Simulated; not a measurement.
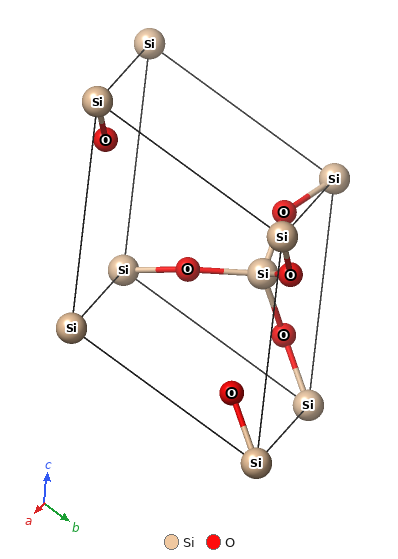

The figure gives a ball-and-stick picture of the atoms, viewed slightly off an axis. The unit cell is drawn as a box.

It has the composition SiO2. Symmetry: P1 (translations only). One cell contains 2 Si, 4 O, 6 atoms in all. Si sits among four O in a tetrahedral arrangement. O is coordinated by two Si in a bent arrangement. The bonds build a three-dimensional framework.

The structure comes from a structure as deposited in the Crystallography Open Database. The cell was then strained or its atoms displaced on purpose. The program was used for an electronic-structure calculation on it.

A run of the LDA single point behind this took 36 s of wall time on 2 threads of Intel Xeon at 2.5 GHz (Skylake/Cascade Lake). Shared host; development build.
